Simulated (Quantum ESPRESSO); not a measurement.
# Projected density-of-states run, with input and output: Zr (part 1 of 2)

The run: projected density-of-states run of Zr (P6₃/mmc, 2 atoms in the cell). Method and program: Kohn-Sham DFT of a periodic cell, optB88-vdW, DFT+U, SSSP 1.3 efficiency PBE, no spin polarisation (Quantum ESPRESSO 7.5).

The structure derives from an entry of the Crystallography Open Database.

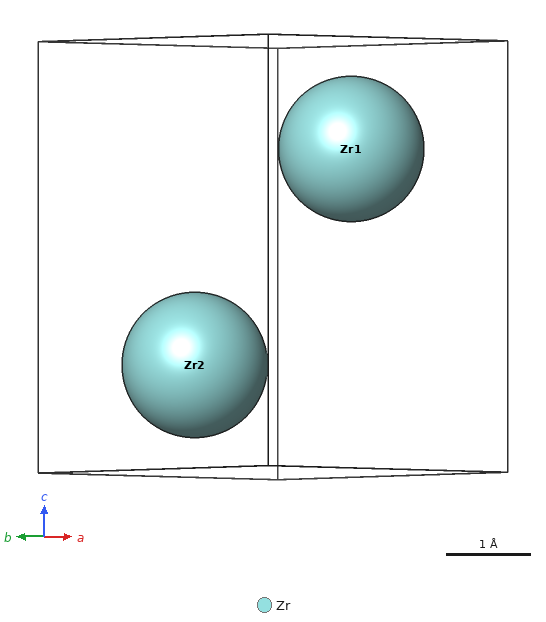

Fig. 1: The input geometry (spheres-only view of the cell of the calculation, seen at an oblique angle; atoms are numbered from 1 in the order of the input).

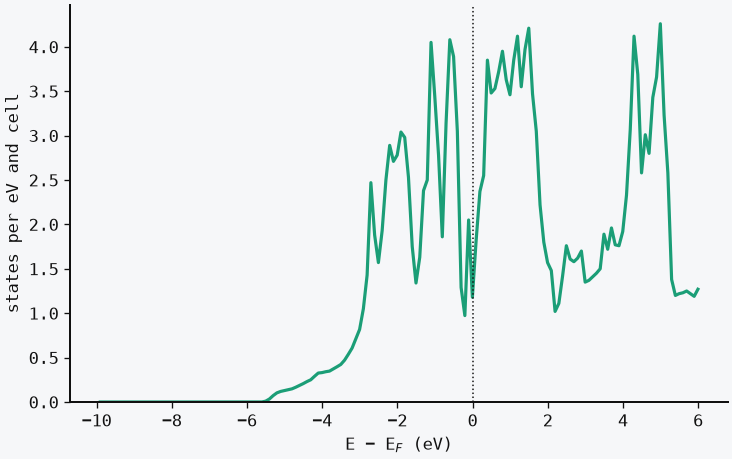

Fig. 2: Density of states from the levels on the mesh of the run, whose fine structure reflects that mesh, with energies from the Fermi level of the run. At the top of the window the curve may fall because the computed bands end.

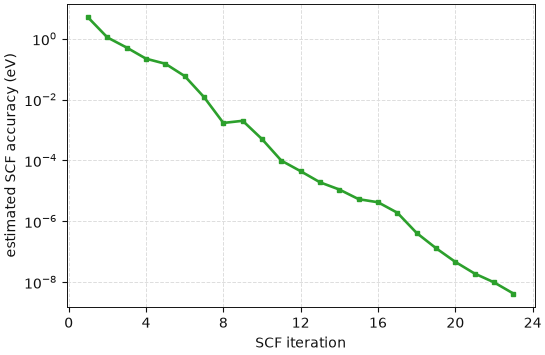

Fig. 3: Convergence of the self-consistent field: estimated SCF accuracy against the iteration. The field takes 23 iterations in all.

The input that produced these results follows, with the program's output.

Input file
```
&CONTROL
  calculation = 'scf'
  prefix = 'pwscf'
  outdir = './tmp'
  pseudo_dir = './pseudo'
  tprnfor = .true.
  tstress = .true.
  disk_io = 'low'
/
&SYSTEM
  ibrav = 0
  nat = 2
  ntyp = 1
  ecutwfc = 55
  ecutrho = 440
  nbnd = 22
  input_dft = 'vdw-df-obk8'
  occupations = 'smearing'
  smearing = 'mv'
  degauss = 0.01469973
  starting_ns_eigenvalue(1,1,1) = 0.853
  starting_ns_eigenvalue(2,1,1) = 0.891
  starting_ns_eigenvalue(3,1,1) = 0.669
  starting_ns_eigenvalue(4,1,1) = 0.15
  starting_ns_eigenvalue(5,1,1) = 0.792
  nosym = .true.
/
&ELECTRONS
  conv_thr = 4d-10
  electron_maxstep = 120
  mixing_beta = 0.3
/
ATOMIC_SPECIES
Zr    91.2240 Zr_pbe_v1.uspp.F.UPF
CELL_PARAMETERS bohr
   6.1075948348    0.0000000000    0.0000000000
  -3.0537974174    5.2893322829    0.0000000000
   0.0000000000    0.0000000000    9.7264203634
ATOMIC_POSITIONS bohr
Zr     3.0537974177    1.7631107608    7.2948152726
Zr    -0.0000000003    3.5262215221    2.4316050909
K_POINTS automatic
5 5 3 0 0 0
HUBBARD {atomic}
U Zr-4d 3.5
```

File nscf.in
```
&CONTROL
  calculation = 'nscf'
  prefix = 'pwscf'
  outdir = './tmp'
  pseudo_dir = './pseudo'
  disk_io = 'low'
/
&SYSTEM
  ibrav = 0
  nat = 2
  ntyp = 1
  ecutwfc = 55
  ecutrho = 440
  nbnd = 22
  input_dft = 'vdw-df-obk8'
  occupations = 'tetrahedra_opt'
  starting_ns_eigenvalue(1,1,1) = 0.853
  starting_ns_eigenvalue(2,1,1) = 0.891
  starting_ns_eigenvalue(3,1,1) = 0.669
  starting_ns_eigenvalue(4,1,1) = 0.15
  starting_ns_eigenvalue(5,1,1) = 0.792
  nosym = .true.
/
&ELECTRONS
  conv_thr = 1d-08
  electron_maxstep = 120
  mixing_beta = 0.3
/
ATOMIC_SPECIES
Zr    91.2240 Zr_pbe_v1.uspp.F.UPF
CELL_PARAMETERS bohr
   6.1075948348    0.0000000000    0.0000000000
  -3.0537974174    5.2893322829    0.0000000000
   0.0000000000    0.0000000000    9.7264203634
ATOMIC_POSITIONS bohr
Zr     3.0537974177    1.7631107608    7.2948152726
Zr    -0.0000000003    3.5262215221    2.4316050909
K_POINTS automatic
8 8 5 0 0 0
HUBBARD {atomic}
U Zr-4d 3.5
```

File projwfc.in
```
&PROJWFC
  prefix = 'pwscf'
  outdir = './tmp'
  filpdos = 'p'
  Emin = -1
  Emax = 24
  DeltaE = 0.05
/
```

Launch command:
```bash
OMP_NUM_THREADS=1 pw.x -in pw.in > pw.out
OMP_NUM_THREADS=1 pw.x -in nscf.in > nscf.out
OMP_NUM_THREADS=1 projwfc.x -in projwfc.in > projwfc.out
```

Log
```
This program is part of the open-source Quantum ESPRESSO suite
     for quantum simulation of materials; please cite
         "P. Giannozzi et al., J. Phys.:Condens. Matter 21 395502 (2009);
         "P. Giannozzi et al., J. Phys.:Condens. Matter 29 465901 (2017);
         "P. Giannozzi et al., J. Chem. Phys. 152 154105 (2020);
          URL
     in publications or presentations arising from this work. More details at

     IMPORTANT: XC functional enforced from input :
     Exchange-correlation= VDW-DF-OBK8
                           (   1   4  23   0   1   0   0)
     Any further DFT definition will be discarded
     Please, verify this is what you really want

     G-vector sticks info
     --------------------
     sticks:   dense  smooth     PW     G-vecs:    dense   smooth      PW
     Sum        1135     559    169                48983    17283    2941

     Using Slab Decomposition

     bravais-lattice index     =            0
     lattice parameter (alat)  =       6.1076  a.u.
     unit-cell volume          =     314.2130 (a.u.)^3
     number of atoms/cell      =            2
     number of atomic types    =            1
     number of electrons       =        24.00
     number of Kohn-Sham states=           22
     kinetic-energy cutoff     =      55.0000  Ry
     charge density cutoff     =     440.0000  Ry
     scf convergence threshold =      4.0E-10
     mixing beta               =       0.3000
     number of iterations used =            8  plain     mixing
     Exchange-correlation= VDW-DF-OBK8
                           (   1   4  23   0   1   0   0)
     Hubbard projectors: atomic
     Hubbard parameters of DFT+U (Dudarev formulation) in eV:
     U(Zr-4d) =  3.5000

     Internal variables: lda_plus_u =T, lda_plus_u_kind = 0

     Internal variables: orbital_resolved =F, hub_pot_fix =F, apply_U = F

     celldm(1)=   6.107595  celldm(2)=   0.000000  celldm(3)=   0.000000
     celldm(4)=   0.000000  celldm(5)=   0.000000  celldm(6)=   0.000000

     crystal axes: (cart. coord. in units of alat)
               a(1) = (   1.000000   0.000000   0.000000 )
               a(2) = (  -0.500000   0.866025   0.000000 )
               a(3) = (   0.000000   0.000000   1.592512 )

     reciprocal axes: (cart. coord. in units 2 pi/alat)
               b(1) = (  1.000000  0.577350 -0.000000 )
               b(2) = (  0.000000  1.154701  0.000000 )
               b(3) = (  0.000000 -0.000000  0.627939 )

     PseudoPot. # 1 for Zr read from file:
     Zr_pbe_v1.uspp.F.UPF
     Pseudo is Ultrasoft + core correction, Zval = 12.0
     Generated by new atomic code, or converted to UPF format
     Using radial grid of  887 points,  6 beta functions with:
                l(1) =   0
                l(2) =   0
                l(3) =   1
                l(4) =   1
                l(5) =   2
                l(6) =   2
     Q(r) pseudized with  6 coefficients,  rinner =    1.200   1.200   1.200
                                                       1.200   1.200

     atomic species   valence    mass     pseudopotential
     Zr               12.00    91.22400     Zr( 1.00)

     No symmetry found

   Cartesian axes

     site n.     atom                  positions (alat units)
         1        Zr     tau(   1) = (   0.5000000   0.2886751   1.1943843  )
         2        Zr     tau(   2) = (  -0.0000000   0.5773503   0.3981281  )

     number of k points=    38  Marzari-Vanderbilt smearing, width (Ry)=  0.0147
                       cart. coord. in units 2pi/alat
        k(    1) = (   0.0000000   0.0000000   0.0000000), wk =   0.0266667
        k(    2) = (   0.0000000   0.0000000   0.2093129), wk =   0.0533333
        k(    3) = (   0.0000000   0.2309401   0.0000000), wk =   0.0533333
        k(    4) = (   0.0000000   0.2309401   0.2093129), wk =   0.0533333
        k(    5) = (   0.0000000   0.2309401  -0.2093129), wk =   0.0533333
        k(    6) = (   0.0000000   0.4618802   0.0000000), wk =   0.0533333
        k(    7) = (   0.0000000   0.4618802   0.2093129), wk =   0.0533333
        k(    8) = (   0.0000000   0.4618802  -0.2093129), wk =   0.0533333
        k(    9) = (   0.2000000   0.1154701   0.0000000), wk =   0.0533333
        k(   10) = (   0.2000000   0.1154701   0.2093129), wk =   0.0533333
        k(   11) = (   0.2000000   0.1154701  -0.2093129), wk =   0.0533333
        k(   12) = (   0.2000000   0.3464102   0.0000000), wk =   0.0533333
        k(   13) = (   0.2000000   0.3464102   0.2093129), wk =   0.0533333
        k(   14) = (   0.2000000   0.3464102  -0.2093129), wk =   0.0533333
        k(   15) = (   0.2000000   0.5773503   0.0000000), wk =   0.0533333
        k(   16) = (   0.2000000   0.5773503   0.2093129), wk =   0.0533333
        k(   17) = (   0.2000000   0.5773503  -0.2093129), wk =   0.0533333
        k(   18) = (   0.2000000  -0.3464102   0.0000000), wk =   0.0533333
        k(   19) = (   0.2000000  -0.3464102   0.2093129), wk =   0.0533333
        k(   20) = (   0.2000000  -0.3464102  -0.2093129), wk =   0.0533333
        k(   21) = (   0.2000000  -0.1154701   0.0000000), wk =   0.0533333
        k(   22) = (   0.2000000  -0.1154701   0.2093129), wk =   0.0533333
        k(   23) = (   0.2000000  -0.1154701  -0.2093129), wk =   0.0533333
        k(   24) = (   0.4000000   0.2309401   0.0000000), wk =   0.0533333
        k(   25) = (   0.4000000   0.2309401   0.2093129), wk =   0.0533333
        k(   26) = (   0.4000000   0.2309401  -0.2093129), wk =   0.0533333
        k(   27) = (   0.4000000   0.4618802   0.0000000), wk =   0.0533333
        k(   28) = (   0.4000000   0.4618802   0.2093129), wk =   0.0533333
        k(   29) = (   0.4000000   0.4618802  -0.2093129), wk =   0.0533333
        k(   30) = (   0.4000000   0.6928203   0.0000000), wk =   0.0533333
        k(   31) = (   0.4000000   0.6928203   0.2093129), wk =   0.0533333
        k(   32) = (   0.4000000   0.6928203  -0.2093129), wk =   0.0533333
        k(   33) = (   0.4000000  -0.2309401   0.0000000), wk =   0.0533333
        k(   34) = (   0.4000000  -0.2309401   0.2093129), wk =   0.0533333
        k(   35) = (   0.4000000  -0.2309401  -0.2093129), wk =   0.0533333
        k(   36) = (   0.4000000   0.0000000   0.0000000), wk =   0.0533333
        k(   37) = (   0.4000000   0.0000000   0.2093129), wk =   0.0533333
        k(   38) = (   0.4000000   0.0000000  -0.2093129), wk =   0.0533333

     Dense  grid:    48983 G-vectors     FFT dimensions: (  45,  45,  72)

     Smooth grid:    17283 G-vectors     FFT dimensions: (  30,  30,  45)

     Check: negative core charge=   -0.000001

     Initial potential from superposition of free atoms

     starting charge      23.9957, renormalised to      24.0000

     negative rho (up, down):  1.216E-01 0.000E+00

     %%%%%%%%%%%%%%%%%%%%%%%%%%%%%%%%%%%%%%%%%%%%%%%%%%%%%%%%%%%%%%%%%%%%%%%%
     %                                                                      %
     % You are using vdW-DF, which was implemented by the Thonhauser group. %
     % Please cite the following two papers that made this development      %
     % possible and the two reviews that describe the various versions:     %
     %                                                                      %
     %   T. Thonhauser et al., PRL 115, 136402 (2015).                      %
     %   T. Thonhauser et al., PRB 76, 125112 (2007).                       %
     %   K. Berland et al., Rep. Prog. Phys. 78, 066501 (2015).             %
     %   D.C. Langreth et al., J. Phys.: Condens. Matter 21, 084203 (2009). %
     %                                                                      %
     % If you are calculating stress with vdW-DF, please also cite:         %
     %                                                                      %
     %   R. Sabatini et al., J. Phys.: Condens. Matter 24, 424209 (2012).   %
     %                                                                      %
     %%%%%%%%%%%%%%%%%%%%%%%%%%%%%%%%%%%%%%%%%%%%%%%%%%%%%%%%%%%%%%%%%%%%%%%%

     %%%%%%%%%%%%%%%%%%%%%%%%%%%%%%%%%%%%%%%%%%%%%%%%%%%%%%%%%%%%%%%%%%%%%%%%
     %                                                                      %
     %  vdW-DF NEWS:                                                        %
     %                                                                      %
     %  * vdW-DF3 is now available. DOI: 10.1021/acs.jctc.0c00471           %
     %    use with input_dft = 'vdW-DF3-opt1' or 'vdW-DF3-opt2'             %
     %                                                                      %
     %  * Unscreened and range-separated hybrid vdW-DF-cx functionals       %
     %    DOI: 10.1063/1.4986522 and 10.1088/1361-648X/ac2ad2               %
     %    use with input_dft = 'vdW-DF-cx0'    and 'vdW-DF-ahcx'            %
     %  * Unscreened and range-separated hybrid vdW-DF2-b86r functionals    %
     %    DOI: 10.1063/1.4986522 and DOI: 10.1103/PhysRevX.12.041003        %
     %    use with input_dft = 'vdW-DF2-br0' and 'vdW-DF2-ahbr'             %
     %                                                                      %
     %%%%%%%%%%%%%%%%%%%%%%%%%%%%%%%%%%%%%%%%%%%%%%%%%%%%%%%%%%%%%%%%%%%%%%%%

     STARTING HUBBARD OCCUPATIONS:

     =================== HUBBARD OCCUPATIONS ===================
     ------------------------ ATOM    1 ------------------------
     Tr[ns(  1)] =   2.00000
     eigenvalues:
       0.200  0.200  0.200  0.200  0.200
     eigenvectors (columns):
       1.000  0.000  0.000  0.000  0.000
       0.000  1.000  0.000  0.000  0.000
       0.000  0.000  1.000  0.000  0.000
       0.000  0.000  0.000  1.000  0.000
       0.000  0.000  0.000  0.000  1.000
     occupation matrix ns (before diag.):
       0.200  0.000  0.000  0.000  0.000
       0.000  0.200  0.000  0.000  0.000
       0.000  0.000  0.200  0.000  0.000
       0.000  0.000  0.000  0.200  0.000
       0.000  0.000  0.000  0.000  0.200
     ------------------------ ATOM    2 ------------------------
     Tr[ns(  2)] =   2.00000
     eigenvalues:
       0.200  0.200  0.200  0.200  0.200
     eigenvectors (columns):
       1.000  0.000  0.000  0.000  0.000
       0.000  1.000  0.000  0.000  0.000
       0.000  0.000  1.000  0.000  0.000
       0.000  0.000  0.000  1.000  0.000
       0.000  0.000  0.000  0.000  1.000
     occupation matrix ns (before diag.):
       0.200  0.000  0.000  0.000  0.000
       0.000  0.200  0.000  0.000  0.000
       0.000  0.000  0.200  0.000  0.000
       0.000  0.000  0.000  0.200  0.000
       0.000  0.000  0.000  0.000  0.200

     Number of occupied Hubbard levels =    4.0000

     Atomic wfc used for Hubbard projectors are NOT orthogonalized

     Starting wfcs are   26 randomized atomic wfcs

     Self-consistent Calculation

     iteration #  1     ecut=    55.00 Ry     beta= 0.30
     Davidson diagonalization with overlap
     ethr =  1.00E-02,  avg # of iterations =  3.7

     =================== HUBBARD OCCUPATIONS ===================
     ------------------------ ATOM    1 ------------------------
     Tr[ns(  1)] =   4.63897
     eigenvalues:
       0.433  0.433  0.483  0.483  0.487
     eigenvectors (columns):
      -0.000 -0.000 -0.001  0.001  1.000
      -0.986  0.165  0.000 -0.000 -0.000
       0.165  0.986 -0.000  0.000  0.000
      -0.000 -0.000 -0.492  0.871 -0.001
       0.000  0.000 -0.871 -0.492 -0.001
     occupation matrix ns (before diag.):
       0.487 -0.000  0.000 -0.000 -0.000
      -0.000  0.433  0.000 -0.000  0.000
       0.000  0.000  0.433  0.000 -0.000
      -0.000 -0.000  0.000  0.483 -0.000
      -0.000  0.000 -0.000 -0.000  0.483
     ------------------------ ATOM    2 ------------------------
     Tr[ns(  2)] =   4.63889
     eigenvalues:
       0.433  0.433  0.483  0.483  0.487
     eigenvectors (columns):
       0.000  0.000 -0.001 -0.002  1.000
       0.957 -0.291 -0.000 -0.000 -0.000
       0.291  0.957  0.000 -0.000 -0.000
       0.000  0.000  0.150  0.989  0.003
      -0.000  0.000 -0.989  0.150 -0.001
     occupation matrix ns (before diag.):
       0.487 -0.000 -0.000  0.000 -0.000
      -0.000  0.433 -0.000 -0.000  0.000
      -0.000 -0.000  0.433 -0.000 -0.000
       0.000 -0.000 -0.000  0.483  0.000
      -0.000  0.000 -0.000  0.000  0.483

     Number of occupied Hubbard levels =    9.2779

     WARNING!!! Modifying starting ns matrices according to input values

     =================== HUBBARD OCCUPATIONS ===================
     ------------------------ ATOM    1 ------------------------
     Tr[ns(  1)] =   6.71000
     eigenvalues:
       0.150  0.669  0.792  0.853  0.891
     eigenvectors (columns):
      -0.001  0.001  1.000  0.000  0.000
       0.000 -0.000 -0.000  0.986 -0.165
      -0.000  0.000  0.000 -0.165 -0.986
      -0.871  0.492 -0.001  0.000  0.000
       0.492  0.871 -0.001 -0.000 -0.000
     occupation matrix ns (before diag.):
       0.792  0.000 -0.000 -0.001  0.000
       0.000  0.854  0.006  0.000 -0.000
      -0.000  0.006  0.890 -0.000  0.000
      -0.001  0.000 -0.000  0.276  0.222
       0.000 -0.000  0.000  0.222  0.543
     ------------------------ ATOM    2 ------------------------
     Tr[ns(  2)] =   6.71000
     eigenvalues:
       0.150  0.669  0.792  0.853  0.891
     eigenvectors (columns):
       0.002  0.001  1.000  0.000 -0.000
       0.000  0.000 -0.000  0.957  0.291
       0.000 -0.000 -0.000  0.291 -0.957
      -0.989 -0.150  0.003  0.000 -0.000
      -0.150  0.989 -0.001 -0.000 -0.000
     occupation matrix ns (before diag.):
       0.792  0.000  0.000  0.002  0.000
       0.000  0.856 -0.011  0.000  0.000
       0.000 -0.011  0.888  0.000  0.000
       0.002  0.000  0.000  0.162 -0.077
       0.000  0.000  0.000 -0.077  0.657

     Number of occupied Hubbard levels =   13.4200

     Threshold (ethr) on eigenvalues was too large:
     Diagonalizing with lowered threshold

     Davidson diagonalization with overlap
     ethr =  1.85E-04,  avg # of iterations =  2.0

     negative rho (up, down):  1.224E-01 0.000E+00

     total energy              =    -197.92891284 Ry
     estimated scf accuracy    <       0.36989452 Ry

     iteration #  2     ecut=    55.00 Ry     beta= 0.30
     Davidson diagonalization with overlap
     ethr =  1.54E-03,  avg # of iterations =  1.0

     negative rho (up, down):  1.222E-01 0.000E+00

     total energy              =    -198.04642566 Ry
     estimated scf accuracy    <       0.07949523 Ry

     iteration #  3     ecut=    55.00 Ry     beta= 0.30
     Davidson diagonalization with overlap
     ethr =  3.31E-04,  avg # of iterations =  1.0

     negative rho (up, down):  1.224E-01 0.000E+00

     total energy              =    -198.08432756 Ry
     estimated scf accuracy    <       0.03713473 Ry

     iteration #  4     ecut=    55.00 Ry     beta= 0.30
     Davidson diagonalization with overlap
     ethr =  1.55E-04,  avg # of iterations =  1.2

     negative rho (up, down):  1.225E-01 0.000E+00

     total energy              =    -198.09217887 Ry
     estimated scf accuracy    <       0.01650210 Ry

     iteration #  5     ecut=    55.00 Ry     beta= 0.30
     Davidson diagonalization with overlap
     ethr =  6.88E-05,  avg # of iterations =  1.4

     negative rho (up, down):  1.228E-01 0.000E+00

     total energy              =    -198.09683094 Ry
     estimated scf accuracy    <       0.01118330 Ry
```

Run time: the Quantum ESPRESSO run behind this (2 atoms in its input) needed 5.4 min on one thread of Arm Neoverse V1. The host was shared with other jobs, which can slow a run.
